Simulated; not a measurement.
AlN: several calculations on one system

## 1. Vibrations

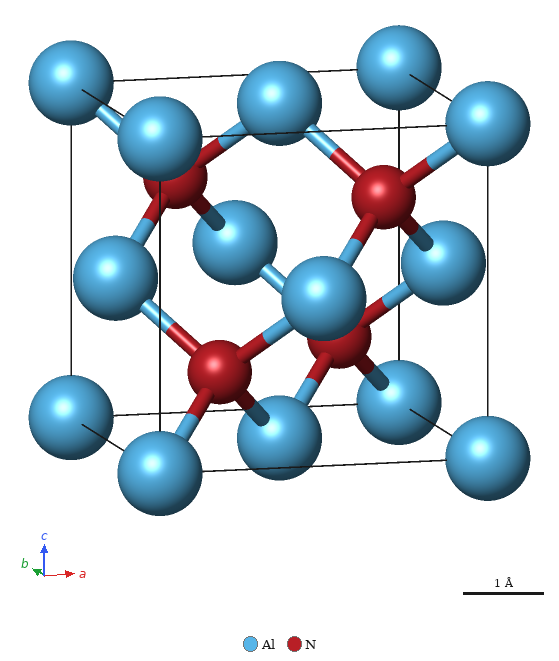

Lattice vibrations of a crystal of AlN relaxed at 18 GPa, space group F-43m (No. 216), at the zone centre. A ball-and-stick model of the conventional cell (4 times the calculation's cell), seen slightly off an axis. Lengths and directions refer to the drawn axes.

Level of theory: DFT PBEsol, scalar-relativistic, plane waves, PAW.

Input
```yaml
crystal:
  lattice:
    - [0.0, 2.133100964, 2.133100964]
    - [2.133100964, 0.0, 2.133100964]
    - [2.133100964, 2.133100964, 0.0]
  atoms:
    - { symbol: Al, position: [0.0, 0.0, 0.0] }
    - { symbol: "N", position: [0.75, 0.75, 0.75] }
basis:
  ecutwfc: 420
kpoints:
  mp_grid: { grid: [10, 10, 10] }
hamiltonian:
  xc: pbesol
scf:
  occupations: { method: fixed }
output:
  eigenvalues: true
phonons:
  method: dfpt
  dielectric: true
  rigid_motions: translations
  eigenvectors: true
```

Launched with:
```bash
dft run input.yaml --threads 1 --pin off --max-ram 3072MiB --backend cpu --events-out ev --progress --plain --runs-dir out
```

Frequencies are those without the non-analytic (LO–TO) term.

Q: Give the spectrum at this point.

A: The calculation's cell holds 2 atoms, so there are 3 optical modes, in 1 level. The optical modes span T₂. No level is unstable.

```csv
level,symmetry,frequency (cm⁻¹),activity
1,T₂,723,infrared- and Raman-active
```

The modes drawn as arrows (one member of each degenerate set):

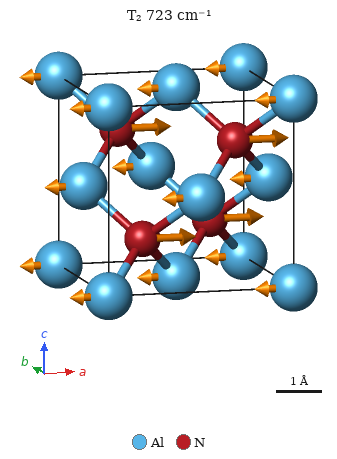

## 2. One mode

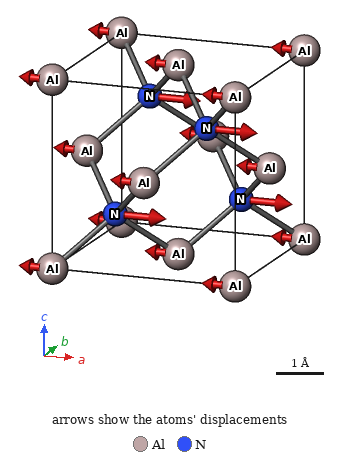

One vibrational mode of a crystal of AlN relaxed at 16 GPa at the zone centre. Displacements are drawn as red arrows; their common scale and sign are arbitrary. A ball-and-stick model of the conventional cell (4 times the calculation's cell), seen slightly off an axis. Lengths and directions refer to the drawn axes.

Level of theory: DFT LDA, scalar-relativistic, plane waves, PAW. Settings: plane-wave cutoff 420 eV; k-point mesh 10 × 10 × 10; occupations fixed; target pressure 16 GPa; no spin polarisation.

Frequencies are those without the non-analytic (LO–TO) term.

> Describe the mode and give its frequency.

This is the T₂ mode (triply degenerate; one member of the set is drawn) at 730 cm⁻¹, the only optical level, infrared- and Raman-active by symmetry. The N sublattice moves against the Al sublattice, along a; the kinetic energy is shared as N 66 %, Al 34 %. Its infrared intensity is 48 (D/Å)²/amu for the set. The value is the transverse one; the longitudinal partner lies at 968 cm⁻¹.

## 3. One mode

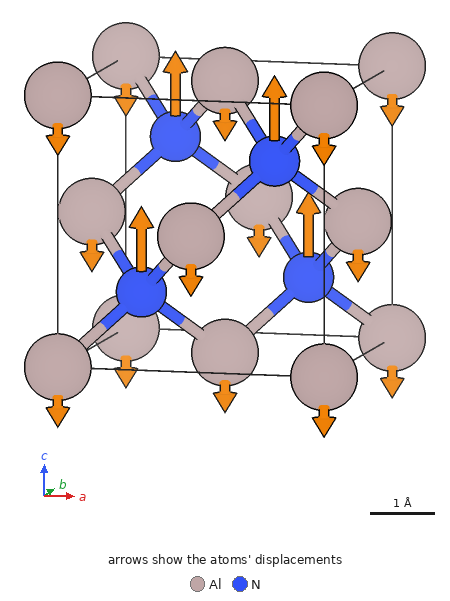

One vibrational mode of crystalline AlN relaxed at 4 GPa at the zone centre. The orange arrows are the displacements of the atoms (eigenvector over the root of the mass), of arbitrary overall length and sign. Style: ball-and-stick. Shown: the conventional cell (4 times the calculation's cell), slightly off an axis. Lengths and directions refer to the drawn axes.

All numbers below come from an electronic-structure code, DFT LDA, scalar-relativistic, plane waves, PAW. Settings: plane-wave cutoff 420 eV; k-point mesh 10 × 10 × 10; occupations fixed; target pressure 4 GPa; no spin polarisation.

Frequencies are those without the non-analytic (LO–TO) term.

**Give the symmetry, activity and frequency of this mode.**

This is the T₂ mode (triply degenerate; one member of the set is drawn) at 20.4 THz, the only optical level, infrared- and Raman-active by symmetry. The N sublattice moves against the Al sublattice, along c; the kinetic energy is shared as N 66 %, Al 34 %. Its infrared intensity is 49 (D/Å)²/amu for the set. The value is the transverse one; the longitudinal partner lies at 920 cm⁻¹.

## 4. Softest mode

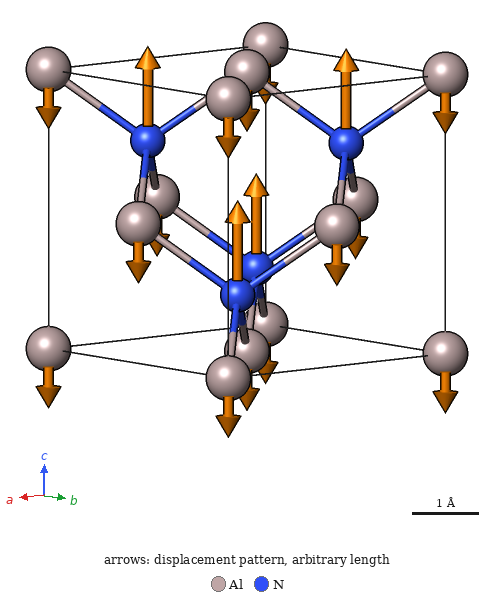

The lowest optical mode of solid AlN relaxed at 7 GPa, space group F-43m (No. 216), at the zone centre. The orange arrows are the displacements of the atoms (eigenvector over the root of the mass), of arbitrary overall length and sign. The picture is a ball-and-stick view of the conventional cell (4 times the calculation's cell), seen from a free direction. Lengths and directions refer to the drawn axes.

All numbers below come from DFT PBEsol, scalar-relativistic, plane waves, PAW. (plane-wave cutoff 420 eV; k-point mesh 10 × 10 × 10; occupations fixed; target pressure 7 GPa; no spin polarisation)

Frequencies are those without the non-analytic (LO–TO) term.

Is the structure stable against all modes at this point?

Answer. Yes: this softest mode has a real frequency, and so have all others here. That speaks for this wave vector alone: the rest of the zone isn't judged here. This is the T₂ mode (triply degenerate; one member of the set is drawn) at 84.3 meV, the only optical level, infrared- and Raman-active by symmetry. The N sublattice moves against the Al sublattice, along c; the kinetic energy is shared as N 66 %, Al 34 %. Its infrared intensity is 49 (D/Å)²/amu for the set. The value is the transverse one; the longitudinal partner lies at 912 cm⁻¹.

## 5. Softest mode

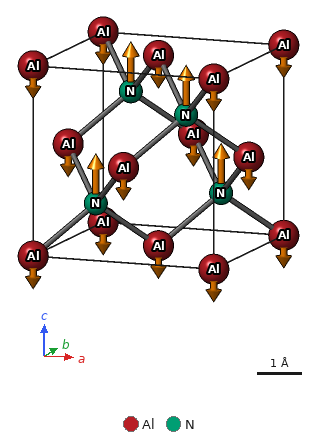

The lowest optical mode of a crystal of AlN at 1.02 times its rest volume, space group F-43m (No. 216), at the zone centre. The orange arrows are the displacements of the atoms (eigenvector over the root of the mass), of arbitrary overall length and sign. The picture is a ball-and-stick view of the conventional cell (4 times the calculation's cell), seen slightly off an axis. Lengths and directions refer to the drawn axes.

Theory: DFT PBEsol, scalar-relativistic, plane waves, PAW. (plane-wave cutoff 420 eV; k-point mesh 10 × 10 × 10; occupations fixed; no spin polarisation)

Frequencies are those without the non-analytic (LO–TO) term.

Is this crystal at a minimum with respect to the drawn distortion?

Yes: this softest mode has a real frequency, and so have all others here. That speaks for this wave vector alone: the rest of the zone isn't judged here. This is the T₂ mode (triply degenerate; one member of the set is drawn) at 630 cm⁻¹, the only optical level, infrared- and Raman-active by symmetry. The N sublattice moves against the Al sublattice, along c; the kinetic energy is shared as N 66 %, Al 34 %. Its infrared intensity is 49 (D/Å)²/amu for the set. The value is the transverse one; the longitudinal partner lies at 862 cm⁻¹.

Wall times: PBEsol phonon run (3 runs), 8.2 to 8.8 s each on one thread of AMD EPYC 9R45 (Zen 5); LDA phonon run (2 runs), 16 s each on one thread of Intel Xeon Platinum 8488C (Sapphire Rapids). Each time covers all that its run computed. The hosts were shared with other jobs. The program was a development build.
